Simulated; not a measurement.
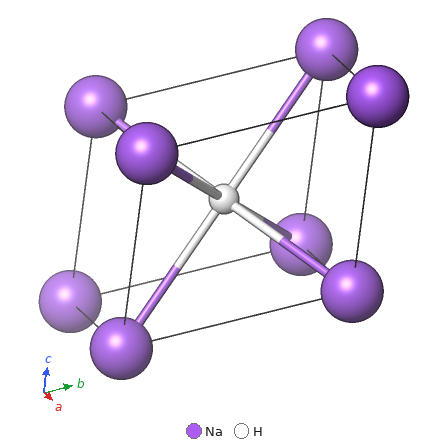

System: NaH, space group Fm-3m (No. 225). The picture shows the cell.

The given structure:
```yaml
crystal:
  lattice:
    - [0.00000, 2.44000, 2.44000]
    - [2.44000, 0.00000, 2.44000]
    - [2.44000, 2.44000, 0.00000]
  atoms:
    - { symbol: Na, position: [0.00000, 0.00000, 0.00000] }
    - { symbol: H, position: [0.50000, 0.50000, 0.50000] }
```

Computed with an electronic-structure code: all atoms of one element of a crystal moved along a line, all else fixed, by plane-wave density functional theory with PAW datasets, free energies less that of the undisturbed cell; scalar-relativistic. Level: PBE, no spin polarisation.

```csv
setting,value
wave cutoff,420 eV
k mesh,8×8×8
occupations,Gaussian
smearing width,0.05 eV
k shift,"(0, 0, 0) (mesh steps)"
start,as given
moved element,Na
direction,"(0, 0, -1) (Cartesian unit vector)"
```

The points at displacement −0.225, −0.075, 0.15 and 0.3 follow from computed ones by symmetry.

Predict the energy change and force along the direction (sum over moved atoms) against displacement. The displacement takes the values −0.3000, −0.2250, −0.1500, −0.0750, 0.0000, 0.0375, 0.0750, 0.1125, 0.1500, 0.1875, 0.2250, 0.2625, 0.3000 Å.

The energy change is 0.0410 eV/cell at displacement −0.3000 Å and 0.0410 eV/cell at 0.3000 Å; the lowest computed point is at displacement 0.0000 Å (0.0000 eV/cell), and no other minimum shows. The force along the direction (sum over moved atoms) falls from 0.3188 eV/Å at displacement −0.3000 Å to −0.3188 eV/Å at 0.3000 Å, and changes sign near 0.000 Å. The harmonic force constant k (E = k x²/2 near the start) is 0.765 eV/Å².

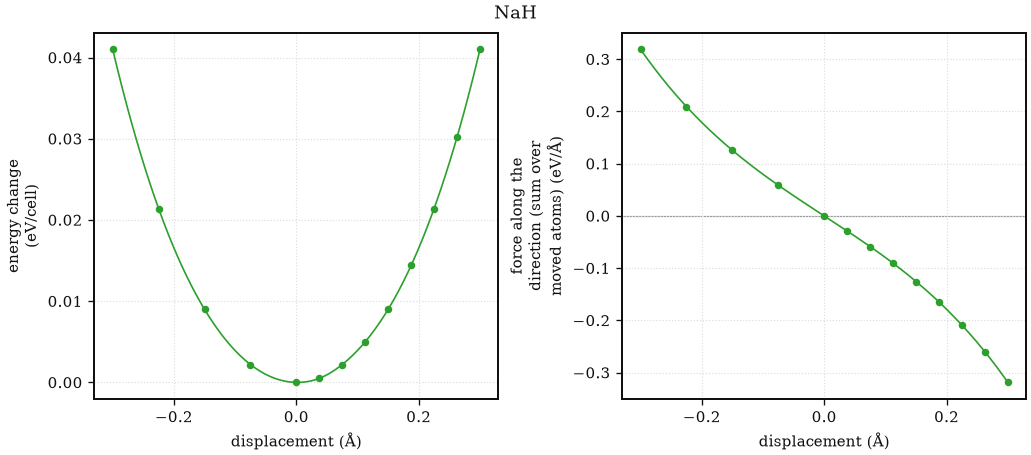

Caveats: reference crystal is not relaxed.

Cost: 9 of the runs behind this (PBE single point; inputs of 2 atoms) took 0.36 to 0.68 s of wall time each (median 0.68 s), on one thread (processor not recorded). The program was a development build.
